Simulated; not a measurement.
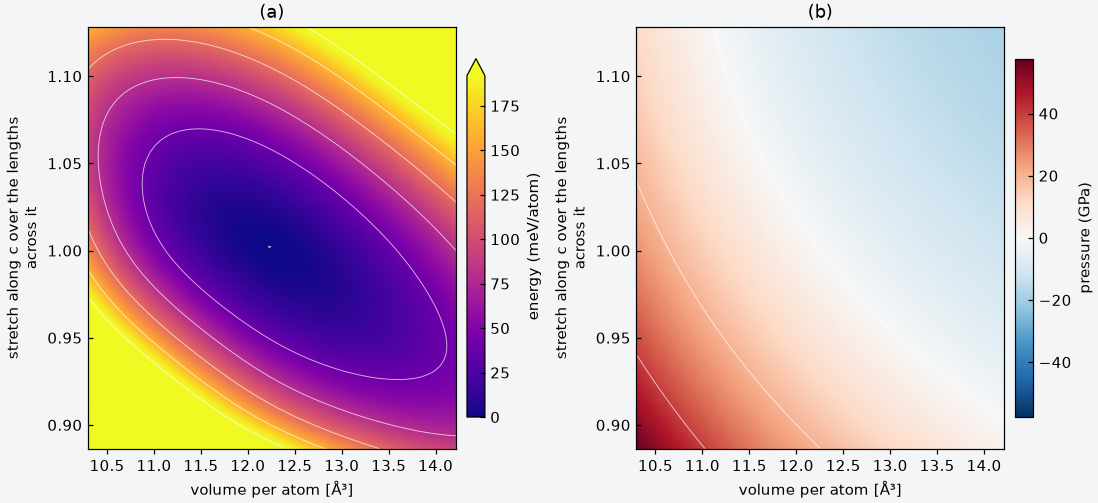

O (Fmmm, No. 69; 2 atoms in the cell). The energy is mapped over volume and the cell's shape. Coordinates scanned: (1) volume per atom; (2) stretch along c over the lengths across it, relative to the relaxed cell. Nothing is relaxed (fractional coordinates fixed). Grid: 5 × 5 points. Points are written as (first, second). All energies are given in meV/atom relative to the lowest grid point. The runs have no spin polarisation; a magnetic state may lie lower. Theory: DFT PBEsol, scalar-relativistic, plane waves, PAW. Settings: cutoff 520 eV, k-mesh 22×22×22, gaussian smearing 0.15 eV, no spin polarisation.

Panel (a) is the energy and panel (b) the computed pressure on the same grid.

The picture shows a smooth colour map with a few white contour lines, one colour for all values above the top of the scale. Between grid points the surface is interpolated.

**How does the pressure vary over the map, and what is it at the lowest grid point?**

It runs from −18 GPa at (14.22 Å³, 1.128) to 58 GPa at (10.29 Å³, 0.886). At the lowest grid point, (12.26 Å³, 1.000), it is 0 GPa. The pressure is minus the slope of the energy with volume, so it vanishes at the true minimum, which need not be a grid point.

| second ↓, first → | 10.29 | 11.28 | 12.26 | 13.24 | 14.22 |
| --- | --- | --- | --- | --- | --- |
| 1.128 | 11 | −2 | −10 | −15 | −18 |
| 1.062 | 17 | 3 | −6 | −12 | −16 |
| 1.000 | 27 | 10 | 0 | −7 | −11 |
| 0.942 | 40 | 21 | 9 | 0 | −5 |
| 0.886 | 58 | 35 | 20 | 10 | 2 |

Time and hardware: the run behind this (2 atoms in its input) took 10 min (wall time) on one thread of Arm Neoverse V2. Launch command: `dft run input.yaml --threads 1 --pin off --max-ram 2048MiB --backend cpu --events-out ev --progress --plain --runs-dir out`. The host was shared with other jobs. The program was a development build.
